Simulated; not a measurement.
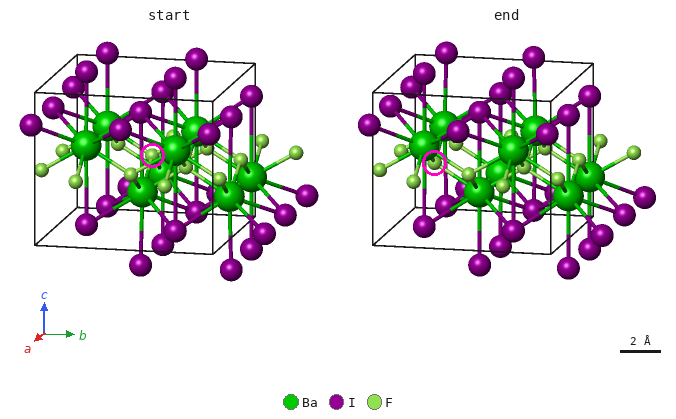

The two relaxed end points of a path for a defect cell of composition Ba$_{8}$I$_{8}$F$_{7}$ with an F vacancy (23 atoms in the cell). A ball-and-stick model of the simulation cell (origin moved), seen slightly off an axis. The moving atom is ringed, with any periodic copies. Bonds to atoms that aren't drawn are left out.

Theory: DFT, PAW plane waves, PBE.

Settings: plane-wave cutoff 420 eV; k-point mesh 2 × 2 × 2; Fermi-Dirac smearing 0.05 eV; 3 movable images; climbing image; force threshold 0.1 eV/Å; iteration limit 40.

Start:
```
CELL_PARAMETERS angstrom
9.27350 0.00000 0.00000
0.00000 9.27350 0.00000
0.00000 0.00000 7.93249
ATOMIC_POSITIONS crystal
Ba 0.12423 0.12483 0.17209
Ba 0.37388 0.37450 0.82677
I 0.12476 0.12481 0.64441
I 0.37390 0.37389 0.35446
F 0.37388 0.12483 0.99940
F 0.12509 0.37366 0.99942
Ba 0.12967 0.62483 0.17645
Ba 0.37391 0.87513 0.82675
I 0.11926 0.62484 0.65512
I 0.37395 0.87574 0.35442
F 0.37388 0.62482 0.99922
F 0.12510 0.87599 0.99943
Ba 0.62355 0.12485 0.17202
Ba 0.87392 0.36904 0.82245
I 0.62302 0.12481 0.64442
I 0.87391 0.37946 0.34364
F 0.87392 0.12484 0.99966
F 0.62272 0.37364 0.99943
Ba 0.61812 0.62482 0.17641
Ba 0.87392 0.88061 0.82248
I 0.62856 0.62480 0.65518
I 0.87385 0.87013 0.34356
F 0.62271 0.87598 0.99936
```

End:
```
CELL_PARAMETERS angstrom
9.27350 0.00000 0.00000
0.00000 9.27350 0.00000
0.00000 0.00000 7.93249
ATOMIC_POSITIONS crystal
Ba 0.12362 0.12528 0.17220
Ba 0.37328 0.37497 0.82687
I 0.12359 0.12577 0.64455
I 0.37277 0.37494 0.35465
F 0.37234 0.12620 0.99952
F 0.12363 0.37498 0.99953
Ba 0.12363 0.62464 0.17224
Ba 0.36790 0.87494 0.82259
I 0.12357 0.62418 0.64446
I 0.37833 0.87500 0.34374
F 0.37239 0.62374 0.99956
F 0.12363 0.87491 0.99993
Ba 0.62360 0.13071 0.17644
Ba 0.87394 0.37499 0.82689
I 0.62362 0.12026 0.65548
I 0.87444 0.37490 0.35460
F 0.87485 0.12623 0.99951
F 0.62359 0.37500 0.99923
Ba 0.62360 0.61923 0.17651
Ba 0.87934 0.87495 0.82265
I 0.62364 0.62963 0.65534
I 0.86887 0.87502 0.34361
F 0.87481 0.62372 0.99958
```

### Predict the minimum-energy path and its barrier.

The barrier is about 1.24 eV in both directions, with image 2 at the top; the ends have the same energy. It is a vacancy jump: a nearby atom moves into the empty site and leaves its own site empty. An F atom travels furthest, 3.31 Å from end to end, along [1 −1 0], on a straight line. At the highest image its nearest neighbour (Ba) is 2.41 Å away, against 2.68 Å at the start, and the surrounding atoms stand up to 0.24 Å off the mean of their end positions. The band converged in 4 iterations. The largest component of the band force went from 1.8 to 0.041 eV/Å. The climbing image converged on the top of the path. Its curvatures weren't checked. The force threshold of 0.1 eV/Å is loose, so the barrier is approximate.

Energies of the converged images:

```csv
image,path (Å),E (eV)
0,0.00,0.000
1,0.85,0.547
2,1.70,1.237
3,2.56,0.546
4,3.41,0.000
```

The geometry at the top of the path:

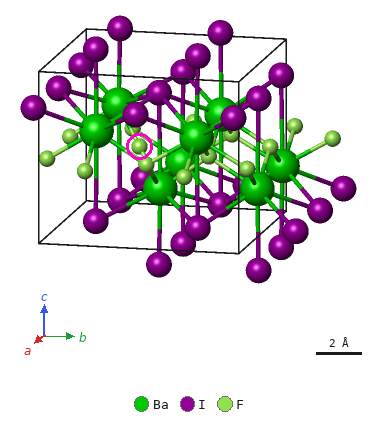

Limits of the set-up: the cell has an odd number of electrons but was run without spin polarisation; the k-point mesh is coarse for a cell with partly filled bands; the periodic images lie only 7.9 Å apart, so the values are limited by the cell's size.

Cost: the run behind this (23 atoms in its input) took 8.6 min on 4 threads of Arm Neoverse V2, with a peak memory of 4.1 GiB. Launch command: `dft run input.yaml --threads 4 --pin off --max-ram 8192MiB --backend cpu --events-out ev --progress --plain --runs-dir out`. The host was shared with other jobs. The program was a development build.
